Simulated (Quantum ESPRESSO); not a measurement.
# A series of single points on BN

System: BN (2 atoms in the cell).
Method: Kohn-Sham DFT of a periodic cell, PBE, SSSP 1.3 efficiency PBE, no spin polarisation (Quantum ESPRESSO 7.5).

The 7 runs differ only in the geometry, by an even scaling of the cell at fixed fractional positions. The structure derives from a Materials Project entry.

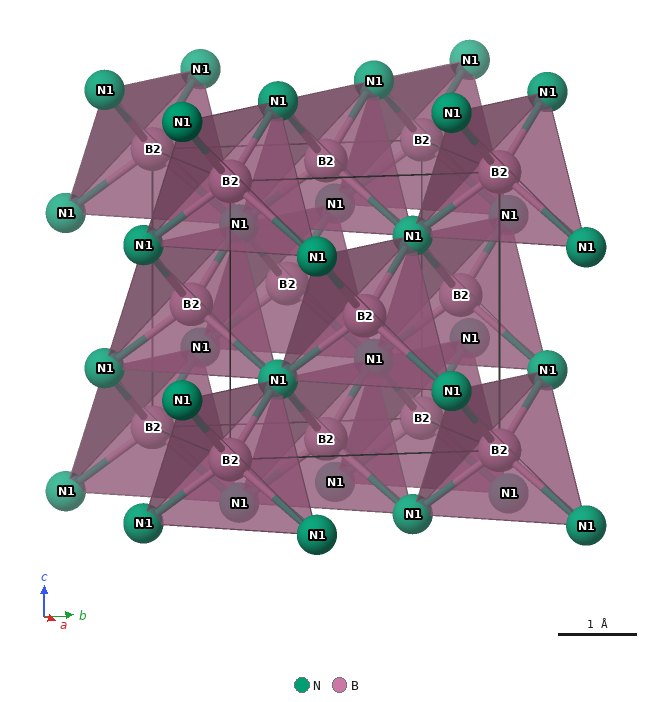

Figure 1. The structure of run 4 (polyhedral view of the cell 4 times as large as that of the calculation, set on its symmetry axes, seen slightly off an axis; polyhedra are completed across the faces of the cell; atoms are numbered from 1 in the order of the input).

**Input of run 4**
```
&CONTROL
  calculation = 'scf'
  prefix = 'pwscf'
  outdir = './tmp'
  pseudo_dir = './pseudo'
  tprnfor = .true.
  tstress = .true.
  disk_io = 'nowf'
/
&SYSTEM
  ibrav = 0
  nat = 2
  ntyp = 2
  ecutwfc = 60
  ecutrho = 480
  nbnd = 9
  occupations = 'smearing'
  smearing = 'fd'
  degauss = 0.00367493
/
&ELECTRONS
  conv_thr = 4d-10
  electron_maxstep = 120
  mixing_beta = 0.5
/
ATOMIC_SPECIES
N     14.0070 N.pbe-n-radius_5.UPF
B     10.8100 b_pbe_v1.4.uspp.F.UPF
CELL_PARAMETERS angstrom
   0.0000000000    1.8130010000    1.8130010000
   1.8130010000    0.0000000000    1.8130010000
   1.8130010000    1.8130010000    0.0000000000
ATOMIC_POSITIONS crystal
N      0.2500000000    0.2500000000    0.2500000000
B      0.0000000000    0.0000000000    0.0000000000
K_POINTS automatic
13 13 13 0 0 0
```

Command:
```bash
OMP_NUM_THREADS=1 pw.x -in pw.in > pw.out
```

Run 6 differs from it as follows:
```diff
-   0.0000000000    1.8130010000    1.8130010000
-   1.8130010000    0.0000000000    1.8130010000
-   1.8130010000    1.8130010000    0.0000000000
+   0.0000000000    1.8368590123    1.8368590123
+   1.8368590123    0.0000000000    1.8368590123
+   1.8368590123    1.8368590123    0.0000000000
```

**Results, with one run withheld**

```tsv
run	volume per atom (Å³)	free energy per atom, from the lowest run given (meV)	pressure (GPa)	gap on the mesh (eV)
1	5.602	24.29	23.65	4.62
2	5.721	9.81	14.37	4.59
3	5.840	1.91	5.92	4.57
4	5.959	0.00	−1.76	4.54
5	6.078	3.58	−8.76	4.52
6	6.198	?	?	?
7	6.317	25.19	−20.93	4.47
```

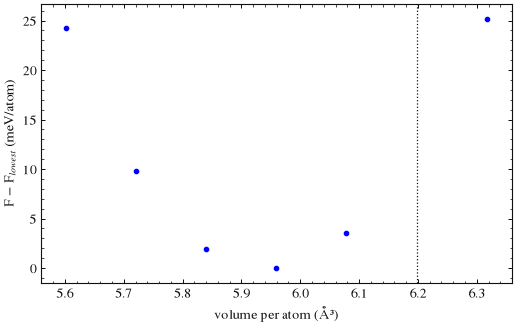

Figure 2. Free energy per atom of the runs given; the dotted line marks run 6.

Estimate the energy of run 6 from the others.

A cubic polynomial in V^(−2/3) (the Birch–Murnaghan form), fitted to the 6 runs given, misses them by at most 0.02 meV per atom. With x = V^(−2/3) − 0.30586 Å⁻², it reads F = 0.087129 + 313.58 x + 1.6648e+05 x² − 57677 x³ (meV per atom). At run 6 it gives 12.16 meV per atom, and the run itself gives 12.12. The slope of the fit gives a pressure −dF/dV of −14.62 GPa there, and the run prints −15.13 GPa. The two needn't agree exactly: the fit is approximate, and the printed stress carries an error of its own. The fit has its minimum at 5.939 Å³ per atom, where V d²F/dV² gives 372 GPa: the bulk modulus at this level, since symmetry fixes the shape and the positions. The gap on the mesh goes, without turning, from 4.62 eV in run 1 to 4.47 eV in run 7; run 6 has 4.50 eV. These are gaps of this functional on this mesh, which can miss the band edges; they aren't the measured gap.

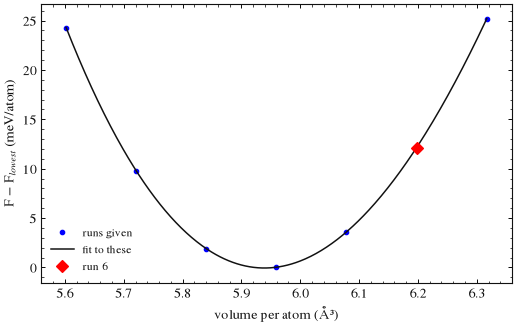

Figure 3. The fit and the withheld run.

**Some lines of the output (run 6)**
```
[...]
     unit-cell volume          =      83.6477 (a.u.)^3
     number of k points=    84  Fermi-Dirac smearing, width (Ry)=  0.0037
     total energy              =     -26.71817924 Ry
     total energy              =     -26.75638948 Ry
     total energy              =     -26.75937168 Ry
     total energy              =     -26.75967615 Ry
     total energy              =     -26.75971039 Ry
     total energy              =     -26.75971261 Ry
     total energy              =     -26.75971270 Ry
     the Fermi energy is    12.4883 ev
!    total energy              =     -26.75971271 Ry
     The total energy is F=E-TS. E is the sum of the following terms:
     Computing stress (Cartesian axis) and pressure
          total   stress  (Ry/bohr**3)                   (kbar)     P=     -151.29
```

Cost: 7 timed runs behind this (PBE single point; inputs of 2 atoms) took 5.3 to 5.5 s of wall time each (median 5.5 s), on one thread of Arm Neoverse V2. The hosts were shared, so the times are rough.
